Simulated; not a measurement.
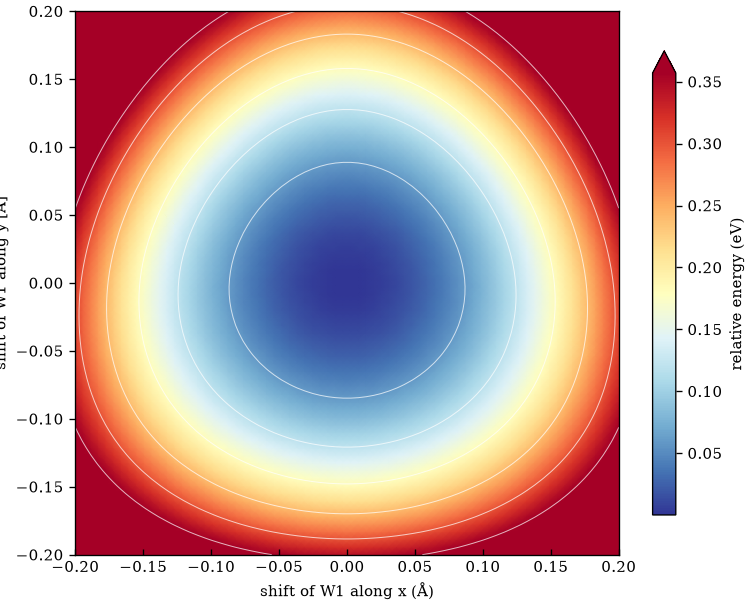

Energy landscape of WC (P-6m2, No. 187; 2 atoms in the cell). Atom W1 is moved over a plane while all other atoms and the cell stay fixed (its periodic images move with it) (x along [1 0 0], y along [1 2 0], z along [0 0 1] of the conventional cell). Coordinates scanned: (1) shift of W1 along x; (2) shift of W1 along y. The grid has 5 × 5 points; 15 points were computed and 10 follow by symmetry. Energies: eV per cell, counted from the lowest grid point. The reference cell is the one listed in the database, not relaxed at this level. Theory: DFT PBEsol, scalar-relativistic, plane waves, PAW. Settings: cutoff 420 eV, k-mesh 18×18×16 in the order of the run's cell vectors, gaussian smearing 0.15 eV, no spin polarisation.

The picture shows a smooth colour map with a few white contour lines, one colour for all values above the top of the scale. Between grid points the surface is interpolated. 

Question: Describe this landscape.

Answer: The lowest grid point is at shift of W1 along x = 0.0 Å, shift of W1 along y = 0.0 Å. It is the only kind of minimum in the scanned range. The highest grid point, shift of W1 along x = −0.2 Å, shift of W1 along y = 0.2 Å, lies 0.674 eV above the lowest. Near the minimum the well is nearly round, with a curvature of about 16 eV/Å².

The values on the grid:

| shift of W1 along y ↓, shift of W1 along x → | −0.2 | −0.1 | 0.0 | 0.1 | 0.2 |
| --- | --- | --- | --- | --- | --- |
| 0.2 | 0.674 | 0.383 | 0.286 | 0.383 | 0.674 |
| 0.1 | 0.431 | 0.165 | 0.075 | 0.165 | 0.431 |
| 0.0 | 0.314 | 0.079 | 0.000 | 0.079 | 0.314 |
| −0.1 | 0.352 | 0.151 | 0.083 | 0.151 | 0.352 |
| −0.2 | 0.562 | 0.398 | 0.343 | 0.398 | 0.562 |
